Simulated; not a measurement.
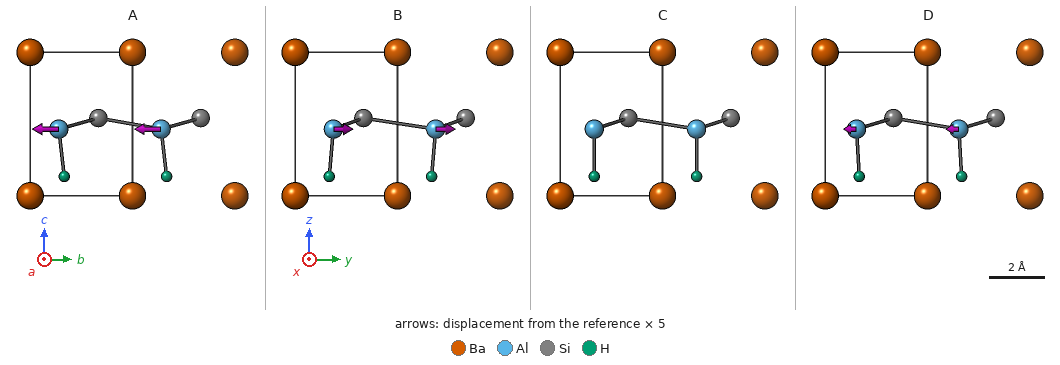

Crystalline BaAlSiH (P3m1): the whole Al sublattice is shifted rigidly, along Cartesian [0 1 0], all else fixed. The picture is a ball-and-stick view of the cell of the calculation, repeated 2 × 2 × 1 with one cell outlined, seen along the a axis. Purple arrows: displacements from the reference.

Level of theory: DFT LDA, scalar-relativistic, plane waves, PAW. (plane-wave cutoff 420 eV; k-point mesh 9 × 9 × 6; occupations gaussian; smearing width 0.05 eV; no spin polarisation). Energies (free energies at the smearing named) are counted from the cell as listed in its source, which wasn't relaxed.

Rank the frames from lowest to highest energy.

Lowest first: C (the displacement 0.00 Å, 0.0 meV/cell), D (the displacement −0.10 Å, 39.7 meV/cell), B (the displacement 0.15 Å, 79.0 meV/cell), A (the displacement −0.20 Å, 168.5 meV/cell). Over the whole scan: of the computed points the lowest is at the displacement 0.00 Å, 0.0 meV/cell. At the ends of the scan the energy is 168.5 meV/cell (−0.20 Å) and 79.0 meV/cell (0.15 Å). The curvature at zero is about 7.6 eV/Å² per cell. The distortion takes the space group from P3m1 to Cm.

Time and hardware: 5 of the runs behind this (LDA single point; inputs of 4 atoms) took 11 to 17 s of wall time each (median 16 s), on 1 to 2 threads of Arm Neoverse N1 (where recorded). Some hosts were shared with other jobs. The program was a development build.
